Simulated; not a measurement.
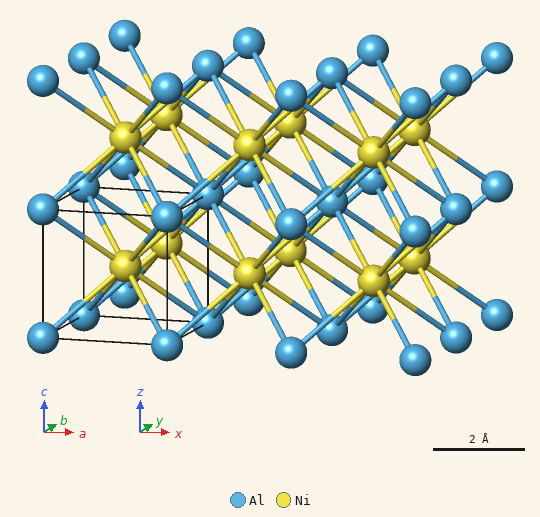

Solid AlNi (Pm-3m): the ratio of the cell's length along [111] to its lengths across, counted as 1 for the reference, is changed at fixed volume (a trigonal path), with the atoms kept at their fractional coordinates. x, y and z are the Cartesian axes of the input. The picture shows the reference cell. The picture is a ball-and-stick view of the cell of the calculation, repeated 3 × 2 × 2 with one cell outlined, seen slightly off an axis.

The calculation used DFT PBE, scalar-relativistic, plane waves, PAW. Set-up: plane-wave cutoff 420 eV; k-point mesh 18 × 18 × 18; occupations gaussian; smearing width 0.15 eV; no spin polarisation. Energies (free energies at the smearing named) are counted from the cell as listed in its source, which wasn't relaxed.

```xyz
2
Lattice="2.8810 0.0000 0.0000 0.0000 2.8810 0.0000 0.0000 0.0000 2.8810" Properties=species:S:1:pos:R:3 pbc="T T T"
Al    0.0000    0.0000    0.0000
Ni    1.4405    1.4405    1.4405
```

Predict the energy profile (the relative ratio: 0.50, 0.60, 0.71, 0.85, 0.93, 1.00, 1.08, 1.20, 1.41, 1.70, 2.00).

```
axial ratio over its reference value  ΔE (meV/atom)
                                0.50           6104
                                0.60           2860
                                0.71           1091
                                0.85            199
                                0.93             36
                                1.00              0
                                1.08             33
                                1.20            155
                                1.41            429
                                1.70            732
                                2.00            810
```

Of the computed points the lowest is at the relative ratio 1.00, 0 meV/atom. The unrelaxed reference is under a pressure of 2.1 GPa. The distortion takes the space group from Pm-3m to R-3m, except for Fm-3m at 2.00. At the relative ratio 2.00 the cell of the drawing goes a 2.881 → 3.234 Å, b 2.881 → 3.234 Å, c 2.881 → 3.234 Å, α 90.0° → 60.0°, β 90.0° → 60.0°, γ 90.0° → 60.0°.

Timing: 11 of the runs behind this (PBE single point; inputs of 2 atoms) took 11 to 33 s of wall time each (median 23 s), on one thread of Intel Xeon at 2.5 GHz (Skylake/Cascade Lake). Launch command: `dft run input.yaml --threads 1 --pin off --max-ram 2560MiB --backend cpu --events-out ev --progress --plain --runs-dir out`. The hosts were shared, so the times are rough. The program was a development build.
